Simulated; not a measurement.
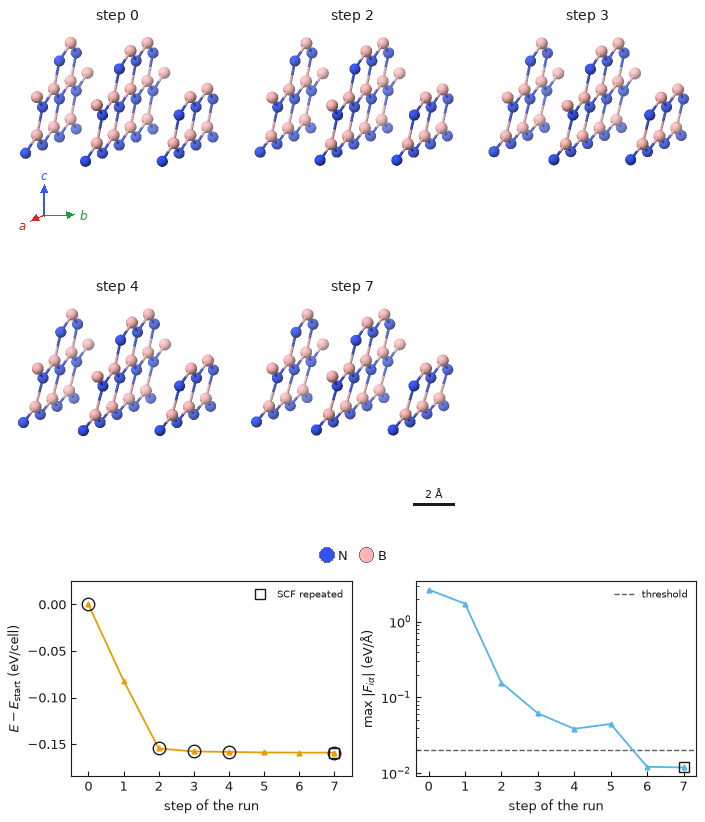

Frames of a relaxation of a slab of composition BN (cut from the R3m phase), marked on the history of the run. Style: ball-and-stick. Shown: the atoms within 5.8 Å of the atom that moves most (axes of the 3 × 2 repeat of the cell, outlined in the plane, without the vacuum), slightly off an axis.

Case: (1 0 1) slab, atoms relaxed. The slab is the (1 0 1) face of BN.

Method: DFT PBEsol, scalar-relativistic, plane waves, PAW.

Input
```yaml
crystal:
  lattice:
    - [2.504194671, 0.0, 0.0]
    - [-1.2520973355, 3.5557880305, 0.0]
    - [0.0, 0.0, 26.3245147649]
  atoms:
    - { symbol: "N", position: [0.0405781401, 0.0811562803, 0.2849055364] }
    - { symbol: B, position: [0.5614564122, 0.1229128243, 0.3117811734] }
    - { symbol: "N", position: [0.6025756805, 0.2051513609, 0.3655681945] }
    - { symbol: B, position: [0.1234539525, 0.246907905, 0.3924438314] }
    - { symbol: "N", position: [0.1645732208, 0.3291464416, 0.4462308525] }
    - { symbol: B, position: [0.6854514928, 0.3709029856, 0.4731064895] }
    - { symbol: "N", position: [0.7265707611, 0.4531415222, 0.5268935105] }
    - { symbol: B, position: [0.2474490331, 0.4948980662, 0.5537691475] }
    - { symbol: "N", position: [0.2885683014, 0.5771366028, 0.6075561686] }
    - { symbol: B, position: [0.8094465734, 0.6188931469, 0.6344318055] }
    - { symbol: "N", position: [0.8505658417, 0.7011316835, 0.6882188266] }
    - { symbol: B, position: [0.3714441138, 0.7428882275, 0.7150944636] }
basis:
  ecutwfc: 420
kpoints:
  mp_grid: { grid: [11, 8, 1] }
hamiltonian:
  xc: pbesol
scf:
  occupations: { method: gaussian, width: 0.05 }
output:
  forces: true
  eigenvalues: true
  write_density: true
  write_potential: true
  elf: true
  volumetric_format: npy
relax:
  adjacent_minimum: "off"
  f_tol: 0.02
  max_steps: 60
efield:
  axis: 3
  dipole_correction: true
  ramp_width: 0.04
```

Run as
```bash
dft run input.yaml --threads 1 --pin off --max-ram 2560MiB --backend cpu --events-out ev --progress --plain --runs-dir out
```

Describe the path.

The atom that moves furthest relative to the layer's centre is N1 (0.24 Å at 64° to the normal (+c side)). Largest moves by element: N 0.24 Å, B 0.15 Å. The lattice vectors keep their values. Among the contacts that change: B2–N3 1.446 → 1.513 Å, N1–B2 1.446 → 1.398 Å, B4–N5 1.446 → 1.468 Å, N3–B4 1.446 → 1.432 Å. Among the angles between lasting bonds that change: N1–B2–N1 120.0° → 127.1°, B2–N1–B2 120.0° → 127.1°, N1–B2–N3 120.0° → 116.4°. Over 6 accepted moves (7 points after the start) the energy falls by 0.159 eV per cell of the calculation. Largest force component: 2.7 eV/Å at the start, 0.012 eV/Å at the end. 1 step only repeated the SCF at the same geometry. From step 0 to 2: B12 moves most (0.10 Å), energy −0.155 eV per cell of the calculation. From step 2 to 3: N1 moves most (0.06 Å), energy −3.2 meV per cell of the calculation. From step 3 to 4: N1 moves most (0.03 Å), energy −0.6 meV per cell of the calculation. From step 4 to 7: N1 moves most (0.10 Å), energy −0.7 meV per cell of the calculation.

Timing: the PBEsol relaxation behind this (12 atoms in its input) took 6.5 min (wall time) on one thread of AMD EPYC 7R43 (Zen 3), with a peak memory of 0.68 GiB. The host was shared, and the program was a development build.
